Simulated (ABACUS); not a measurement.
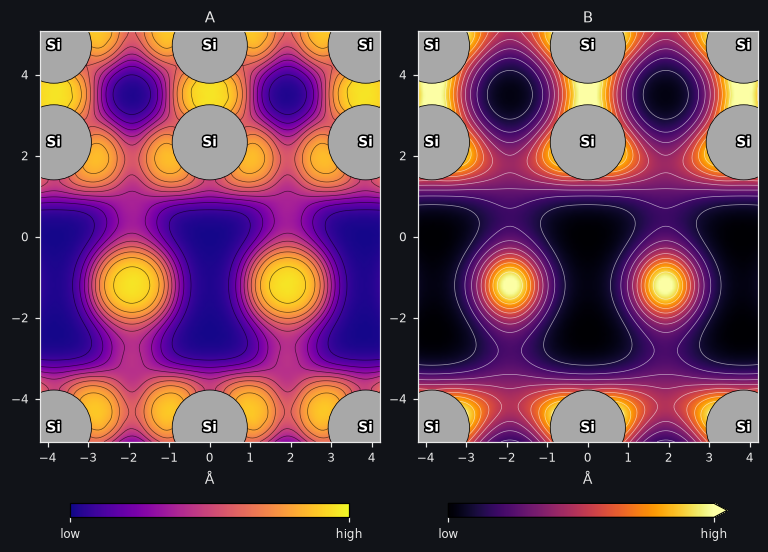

Si: 2 fields on the (101) plane of the conventional cell, with unlabelled colour scales. Grey discs cover the atomic cores.

Space group C2/m (the symbol depends on the tolerance); a structure from a database of computed crystals, not necessarily the ambient phase; changed on purpose from its base cell (atoms moved at random by about 0.05 A); not relaxed (largest force 0.9 eV/Å).

All numbers below come from ABACUS, Kohn-Sham DFT of a periodic cell, PBE, PseudoDojo NC SR 0.4.1 PBE standard.

Q: The panels show electron localisation function and valence pseudo-density in some order. Assign them.

A: Panel A: electron localisation function. Panel B: valence pseudo-density. From the grid: Si–Si (2.39 Å): the density is about 0.55 e/Å³ at the midpoint; the ELF peaks at about 0.95 between the atoms; localised, covalent bonding.

Time and hardware: the PBE single point behind this (2 atoms in its input) took 8.6 s on 4 MPI ranks of Intel Xeon Platinum 8559C (Emerald Rapids). The command was `OMP_NUM_THREADS=1 mpirun -np 4 abacus > log`. The host was shared, so the time is rough.
